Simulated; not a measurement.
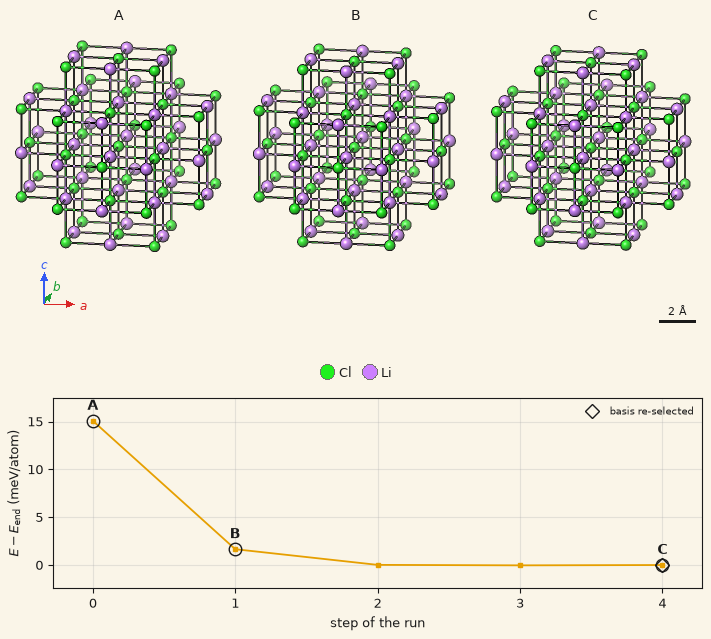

Frames of a relaxation of solid LiCl (set up in Fm-3m), marked on the history of the run. The picture is a ball-and-stick view of the conventional cell (4 times the calculation's cell), seen slightly off an axis. Lengths and directions refer to the drawn axes.

The run lets cell and atoms move.

These are results of an electronic-structure code, Kohn-Sham DFT of a periodic cell, PBEsol with D3(BJ), built-in PAW, not measurements.

The input:
```yaml
crystal:
  lattice:
    - [0.0, 2.56477, 2.56477]
    - [2.56477, 0.0, 2.56477]
    - [2.56477, 2.56477, 0.0]
  atoms:
    - { symbol: Cl, position: [0.5, 0.5, 0.5] }
    - { symbol: Li, position: [0.0, 0.0, 0.0] }
hamiltonian:
  xc: pbesol
  pseudopotentials: { kind: paw }
  dispersion: d3bj
kpoints:
  mp_grid: { grid: [9, 9, 9] }
scf:
  occupations: { method: fermi_dirac, width: 0.05 }
output:
  forces: true
  stress: true
relax:
  f_tol: 0.01
  max_steps: 40
  cell: { stress_tol: 0.05 }
```

Launched with:
```bash
dft run input.yaml --threads 2 --pin off --max-ram 5632MiB --backend cpu --events-out ev --progress --plain --runs-dir out
```

> What happens along the run?

The atoms keep their places relative to the cell (all moves are under 0.005 Å). Cell: a = b = c 5.130 → 4.974 Å (−3.0 %). Volume −8.8 %. Some distances before and after: Cl–Li 2.565 → 2.487 Å. The space group stays Fm-3m (No. 225). After 3 accepted moves (4 points after the start) the energy has fallen by 15.1 meV per atom. All forces vanish by symmetry, so only the cell relaxes. The pressure goes from −2.99 to 0.01 GPa. At 1 point the geometry stayed and the basis and grid were re-selected for the new cell (energy shift of less than 0.05 meV per atom at most each time). Cost: 2 s on 2 threads of Arm Neoverse V1, on a shared host, peak memory 0.28 GiB. Energy changes below include the shifts from bases selected anew. From step 0 to 1: volume −6.0 %, energy −13.4 meV per atom. From step 1 to 4: volume −3.0 %, energy −1.7 meV per atom.
